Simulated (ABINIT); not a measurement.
**Optical-spectrum calculation, with input and output: AlAu (part 1 of 2)**

AlAu (Pm-3m, 2 atoms in the cell), computed with Kohn-Sham DFT of a periodic cell, PBEsol, PseudoDojo NC SR PBEsol v0.4.1 standard, no spin polarisation (ABINIT 10.8.3).

The structure derives from a Materials Project entry.

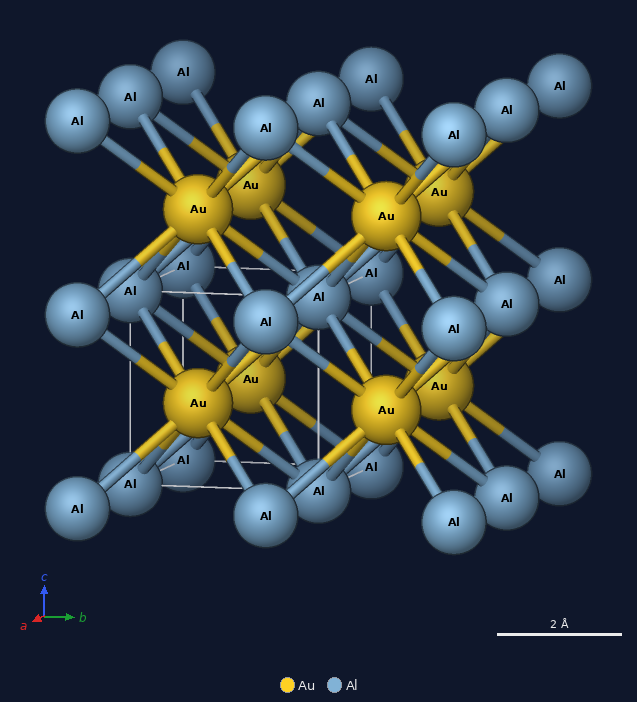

The structure as given in the input (ball-and-stick view of the cell of the calculation, repeated 2 × 2 × 2, seen slightly off an axis). An atom can appear more than once, as a periodic image.

### Results in brief

```tsv
quantity	value
outcome	converged
space group (tolerance 0.01 Å)	Pm-3m (221)
electrons treated	22
free energy	−4075.3118 eV
Fermi energy	11.894 eV
pressure	0.11 GPa
largest force (length of the vector)	under 0.001 eV/Å
hardware	1 thread of Intel Xeon @ 2.50GHz (Skylake/Cascade Lake), 32 GiB of memory available, shared host
```

### Notes

Points of doubt noted for this run: no intraband term. Spin–orbit coupling is left out, which matters for Au.

### Input
```
# Datasets
ndtset 3

# Pseudopotentials
pp_dirpath "./"
pseudos "Au.upf, Al.upf"

# Structure
acell 6.0036711607 6.0036711607 6.0036711607
rprim
     1.0000000000     0.0000000000     0.0000000000
     0.0000000000     1.0000000000     0.0000000000
     0.0000000000     0.0000000000     1.0000000000
ntypat 2
znucl 79 13
natom 2
typat 1 2
chkprim 0
chksymtnons 0
tolsym 1.0e-6
xred
            1/2            1/2            1/2
            0.0            0.0            0.0

# Plane-wave basis
ecut 38.0
ecutsm 0.5

# k points
ngkpt 12 12 12
nshiftk 1
shiftk 0.5 0.5 0.5
istwfk *1

# Exchange and correlation
ixc -116133

# Bands and occupations
occopt 3
tsmear 0.2 eV

# SCF cycle
nstep 80

# Output
iomode 3
prteig 0
prtebands 0

# Dataset 1: ground state
nband1 15
tolvrs1 1.0e-12
prtden1 1
prtwf1 0
kptopt1 1

# Dataset 2: empty bands at fixed density
iscf2 -3
getden2 1
nband2 27
nbdbuf2 4
tolwfr2 1.0e-12
nstep2 120
prtden2 0
kptopt2 1

# Dataset 3: wave functions and velocity matrix elements in the full zone
optdriver3 8
wfk_task3 "wfk_optics_fullbz"
getwfk3 2
nband3 23
kptopt3 1
prtevk3 1
inclvkb3 2
```

### File optic.abi
```
&FILES
 ddkfile_1 = 'runo_DS3_1_EVK.nc',
 ddkfile_2 = 'runo_DS3_2_EVK.nc',
 ddkfile_3 = 'runo_DS3_3_EVK.nc',
 wfkfile = 'runo_DS3_WFK.nc'
/
&PARAMETERS
 broadening = 0.007350,
 domega = 0.002,
 maxomega = 0.8,
 scissor = 0.000000,
 tolerance = 0.002
/
&COMPUTATIONS
 num_lin_comp = 1,
 lin_comp = 11,
 num_nonlin_comp = 0
/
```

Run as:
```bash
abinit run.abi > log 2>&1
optic optic.abi > optic.log 2>&1
```

### What the program printed
```
.Version 10.8.3 of ABINIT
 DATASET    1 : space group Pm -3 m (#221); Bravais cP (primitive cubic)
================================================================================
 Values of the parameters that define the memory need for DATASET  1.
     intxc =       0    ionmov =       0      iscf =       7    lmnmax =       7
     lnmax =       7     mgfft =      36  mpssoang =       4    mqgrid =    3001
     natom =       2  nloc_mem =       1    nspden =       1   nspinor =       1
    nsppol =       1      nsym =      48    n1xccc =    2501    ntypat =       2
    occopt =       3   xclevel =       2
       mpw =        2442          nfft =       46656          nkpt =          56
================================================================================
================================================================================

 DATASET    2 : space group Pm -3 m (#221); Bravais cP (primitive cubic)
================================================================================
 Values of the parameters that define the memory need for DATASET  2.
     intxc =       0    ionmov =       0      iscf =      -3    lmnmax =       7
     lnmax =       7     mgfft =      36  mpssoang =       4    mqgrid =    3001
     natom =       2  nloc_mem =       1    nspden =       1   nspinor =       1
    nsppol =       1      nsym =      48    n1xccc =    2501    ntypat =       2
    occopt =       3   xclevel =       2
       mpw =        2442          nfft =       46656          nkpt =          56
================================================================================
================================================================================

 DATASET    3 : space group Pm -3 m (#221); Bravais cP (primitive cubic)
================================================================================
 Values of the parameters that define the memory need for DATASET  3.
     intxc =       0    ionmov =       0      iscf =       7    lmnmax =       7
     lnmax =       7     mgfft =      36  mpssoang =       4    mqgrid =    3001
     natom =       2  nloc_mem =       1    nspden =       1   nspinor =       1
    nsppol =       1      nsym =      48    n1xccc =    2501    ntypat =       2
    occopt =       3   xclevel =       2
       mpw =        2442          nfft =       46656          nkpt =          56
================================================================================
================================================================================

--------------------------------------------------------------------------------
------------- Echo of variables that govern the present computation ------------
--------------------------------------------------------------------------------
 -outvars: echo values of preprocessed input variables --------
            acell      6.0036711607E+00  6.0036711607E+00  6.0036711607E+00 Bohr
              amu      1.96966540E+02  2.69815390E+01
          chkprim           0
      chksymtnons           0
             ecut      3.80000000E+01 Hartree
           ecutsm      5.00000000E-01 Hartree
           getden1          0
           getden2          1
           getden3          0
           getwfk1          0
           getwfk2          0
           getwfk3          2
             iscf1          7
             iscf2         -3
             iscf3          7
              ixc     -116133
           jdtset        1    2    3
                       outvar_i_n : Printing only first  50 k-points.
         kptrlatt       12    0    0      0   12    0      0    0   12
          kptrlen      7.20440539E+01
            natom           2
            nband1         15
            nband2         27
            nband3         23
           nbdbuf1          0
           nbdbuf2          4
           nbdbuf3          0
           ndtset           3
            ngfft          36      36      36
             nkpt          56
            nstep1         80
            nstep2        120
            nstep3         80
             nsym          48
           ntypat           2
                       prtocc : prtvol=0, do not print more k-points.
                       prtocc : prtvol=0, do not print more k-points.
                       prtocc : prtvol=0, do not print more k-points.
           occopt           3
        optdriver1          0
        optdriver2          0
        optdriver3          8
           prtden1          1
           prtden2          0
           prtden3          1
        prtebands           0
           prteig           0
           prtevk1          0
           prtevk2          0
           prtevk3          1
            prtwf1          0
            prtwf2          1
            prtwf3          1
           shiftk      5.00000000E-01  5.00000000E-01  5.00000000E-01
          spgroup         221
           tolsym      1.00000000E-06
           tolvrs1     1.00000000E-12
           tolvrs2     0.00000000E+00
           tolvrs3     0.00000000E+00
           tolwfr1     0.00000000E+00
           tolwfr2     1.00000000E-12
           tolwfr3     0.00000000E+00
           tsmear      7.34986444E-03 Hartree
            typat      1  2
         wfk_task1          0
         wfk_task2          0
         wfk_task3          7
                       outvars : Printing only first  50 k-points.
           xangst      1.5885029789E+00  1.5885029789E+00  1.5885029789E+00
                       0.0000000000E+00  0.0000000000E+00  0.0000000000E+00
            xcart      3.0018355803E+00  3.0018355803E+00  3.0018355803E+00
                       0.0000000000E+00  0.0000000000E+00  0.0000000000E+00
             xred      5.0000000000E-01  5.0000000000E-01  5.0000000000E-01
                       0.0000000000E+00  0.0000000000E+00  0.0000000000E+00
            znucl       79.00000   13.00000

================================================================================

 chkinp: Checking input parameters for consistency, jdtset=   1.

 chkinp: Checking input parameters for consistency, jdtset=   2.

 chkinp: Checking input parameters for consistency, jdtset=   3.

================================================================================
== DATASET  1 ==================================================================

--- !DatasetInfo
iteration_state: {dtset: 1, }
dimensions: {natom: 2, nkpt: 56, mband: 15, nsppol: 1, nspinor: 1, nspden: 1, mpw: 2442, }
cutoff_energies: {ecut:  38.0, pawecutdg:  -1.0, }
electrons: {nelect:   2.20000000E+01, charge:   0.00000000E+00, occopt:   3.00000000E+00, tsmear:   7.34986444E-03, }
meta: {optdriver: 0, ionmov: 0, optcell: 0, iscf: 7, paral_kgb: 0, }
...

 Real(R)+Recip(G) space primitive vectors, cartesian coordinates (Bohr,Bohr^-1):
 R(1)=  6.0036712  0.0000000  0.0000000  G(1)=  0.1665648  0.0000000  0.0000000
 R(2)=  0.0000000  6.0036712  0.0000000  G(2)=  0.0000000  0.1665648  0.0000000
 R(3)=  0.0000000  0.0000000  6.0036712  G(3)=  0.0000000  0.0000000  0.1665648
 Unit cell volume ucvol=  2.1639673E+02 bohr^3
 Angles (23,13,12)=  9.00000000E+01  9.00000000E+01  9.00000000E+01 degrees

 getcut: wavevector=  0.0000  0.0000  0.0000  ngfft=  36  36  36
         ecut(hartree)=     38.000   => boxcut(ratio)=   2.16087

--- Pseudopotential description ------------------------------------------------
- pspini: atom type   1  psp file is ./Au.upf
  79.00000  19.00000  180301                  znucl, zion, pspdat
12 -116133 3 -1 1340                          pspcod,pspxc,lmax,lloc,mmax
     nproj     2     2     2     1

- pspini: atom type   2  psp file is ./Al.upf
  13.00000   3.00000  180301                  znucl, zion, pspdat
12 -116133 2 -1 1876                          pspcod,pspxc,lmax,lloc,mmax
     nproj     2     2     2     0

   7.23896361E+02                                ecore*ucvol(ha*bohr**3)
--------------------------------------------------------------------------------

================================================================================

--- !BeginCycle
iteration_state: {dtset: 1, }
solver: {iscf: 7, nstep: 80, nline: 4, wfoptalg: 0, }
tolerances: {tolvrs: 1.00E-12, }
...

     iter   Etot(hartree)      deltaE(h)  residm     vres2
 ETOT  1  -149.55661134020    -1.496E+02 1.689E-01 3.552E+02
 ETOT  2  -149.67636188262    -1.198E-01 3.011E-02 4.289E+02
 ETOT  3  -149.76451190309    -8.815E-02 3.831E-03 2.777E+00
 ETOT  4  -149.76489201080    -3.801E-04 1.621E-03 3.399E-01
 ETOT  5  -149.76494374558    -5.173E-05 1.453E-03 5.010E-03
 ETOT  6  -149.76494447280    -7.272E-07 5.984E-04 5.005E-06
 ETOT  7  -149.76494447408    -1.275E-09 4.842E-04 2.421E-07
 ETOT  8  -149.76494447412    -4.331E-11 4.574E-04 9.526E-10
 ETOT  9  -149.76494447412    -5.144E-12 1.381E-04 1.159E-11
 ETOT 10  -149.76494447413    -1.222E-12 2.822E-04 3.865E-15

 At SCF step   10       vres2   =  3.87E-15 < tolvrs=  1.00E-12 =>converged.

 Cartesian components of stress tensor (hartree/bohr^3)
  sigma(1 1)= -3.64510095E-06  sigma(3 2)=  0.00000000E+00
  sigma(2 2)= -3.64510095E-06  sigma(3 1)=  0.00000000E+00
  sigma(3 3)= -3.64510095E-06  sigma(2 1)=  0.00000000E+00
```
